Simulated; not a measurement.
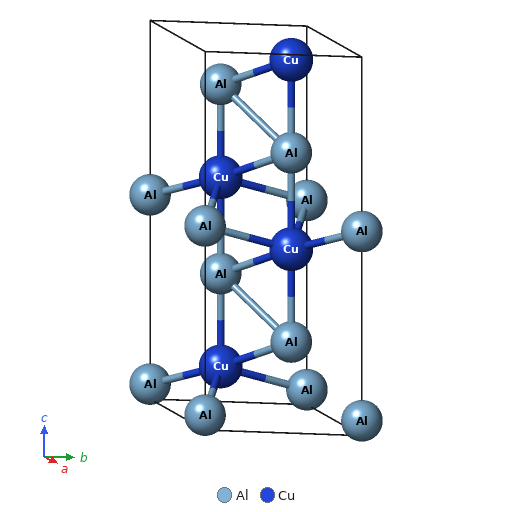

System: Al₃Cu₂, space group P-3m1 (No. 164). The picture shows the cell.

Starting cell:
```yaml
crystal:
  lattice:
    - [-2.04929, -3.54948, 0.00000]
    - [2.04929, -3.54948, 0.00000]
    - [0.00000, 0.00000, 9.96420]
  atoms:
    - { symbol: Al, position: [0.00000, 0.00000, 0.53945] }
    - { symbol: Al, position: [0.00000, 0.00000, 0.03945] }
    - { symbol: Al, position: [0.66667, 0.66667, 0.71520] }
    - { symbol: Al, position: [0.66667, 0.66667, 0.21520] }
    - { symbol: Al, position: [0.33333, 0.33333, 0.86370] }
    - { symbol: Al, position: [0.33333, 0.33333, 0.36370] }
    - { symbol: Cu, position: [0.66667, 0.66667, 0.96059] }
    - { symbol: Cu, position: [0.66667, 0.66667, 0.46059] }
    - { symbol: Cu, position: [0.33333, 0.33333, 0.61831] }
    - { symbol: Cu, position: [0.33333, 0.33333, 0.11831] }
```

Method: rigid opening of a crystal across a plane by lengthening cell vector c along the normal, one cut a cell, unrelaxed, by plane-wave density functional theory with PAW datasets, free energies less that of the undisturbed cell; scalar-relativistic. Level: PBEsol, no spin polarisation.

- wave cutoff: 420 eV
- k mesh: 13×13×5
- occupations: Gaussian
- smearing width: 0.15 eV
- k shift: (0, 0, 0) (mesh steps)
- start: relaxed
- height of the cut: 0 (fraction of cell vector c)

Describe the result: the separation energy and traction against opening. The opening takes the values −0.30, −0.15, 0.00, 0.25, 0.50, 0.75, 1.00, 1.50, 2.00, 3.00, 4.50, 6.00 Å.

The energy levels off at about 3410 mJ/m², the work of separating the two rigid halves, or 1710 mJ/m² for each new face on average. The energy rises on both sides of the starting structure, which is therefore the lowest of these points. The separation energy is 548.4 mJ/m² at opening −0.30 Å and 3414.0 mJ/m² at 6.00 Å; the lowest computed point is at opening 0.00 Å (0.0 mJ/m²). The traction goes from −42.66 GPa at opening −0.30 Å to 0.02 GPa at 6.00 Å, not monotonically, with a high of 19.91 GPa at 0.75 Å.

| opening (Å) | separation energy (mJ/m²) | traction (GPa) |
| --- | --- | --- |
| −0.30 | 548.4 | −42.66 |
| −0.15 | 117.4 | −16.74 |
| 0.00 | 0.0 | −0.15 |
| 0.25 | 207.1 | 14.64 |
| 0.50 | 651.5 | 19.72 |
| 0.75 | 1153.6 | 19.91 |
| 1.00 | 1627.8 | 17.77 |
| 1.50 | 2369.8 | 11.89 |
| 2.00 | 2841.0 | 7.23 |
| 3.00 | 3269.9 | 2.16 |
| 4.50 | 3402.8 | 0.22 |
| 6.00 | 3414.0 | 0.02 |

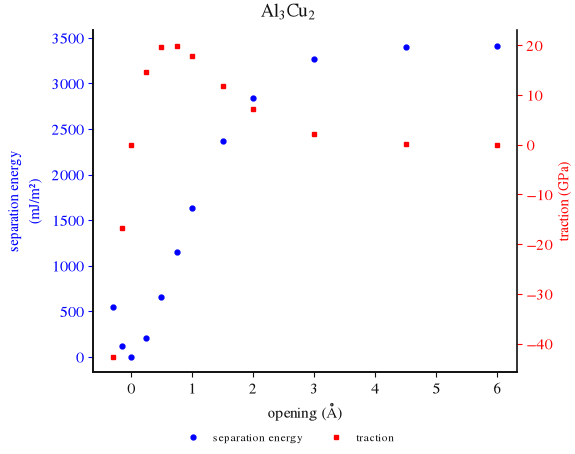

Cost: 12 of the runs behind this (PBEsol single point; inputs of 10 atoms) needed 14 to 32 s of wall time each (median 23 s), on 2 threads of Intel Xeon 6975P-C (Granite Rapids). Launch command: `dft run input.yaml --threads 2 --pin off --max-ram 5120MiB --backend cpu --events-out ev --progress --plain --runs-dir out`. The hosts were shared with other jobs. The program was a development build.
